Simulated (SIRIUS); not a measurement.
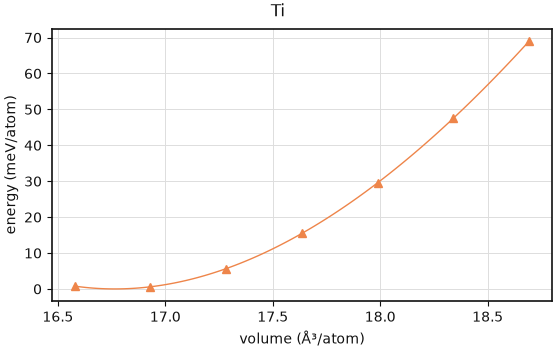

Calculation (SIRIUS 7.12.0): all-electron LAPW DFT, no spin polarisation; energies at scaled volumes of the given cell, shape and fractions fixed, counted from the fit's minimum, third-order Birch-Murnaghan fit. Level: AM05.

```
         setting                                                              value
          k mesh                                                            10×10×6
     occupations                                                        Fermi–Dirac
  smearing width                                                            0.05 eV
      potentials                                               all electron FP LAPW
program settings  basis apw+lo standard, gk cutoff 3.67 1/bohr, pw cutoff 20 1/bohr
```

Cell as given: a = 2.950 Å, b = 2.950 Å, c = 4.680 Å, α = 90.00°, β = 90.00°, γ = 120.00°; 2 atoms.

Caption: Energy against volume for Ti, space group P6_3/mmc (No. 194).

A third-order Birch–Murnaghan fit gives V0 = 16.77 Å³/atom, B0 = 119 GPa and B′ = 3.9. The energy is 0.79 meV/atom at volume 16.58 Å³/atom and 69.04 meV/atom at 18.69 Å³/atom; the lowest computed point is at volume 16.93 Å³/atom (0.61 meV/atom).

Caveats: the atomic fractions, and in a volume scan the shape, are frozen while scaling, which makes layered, chain and framework solids too stiff.

Run time: the AM05 equation of state behind this (2 atoms in its input) needed 4.2 min on one thread of Arm Neoverse V2. The host was shared with other jobs.
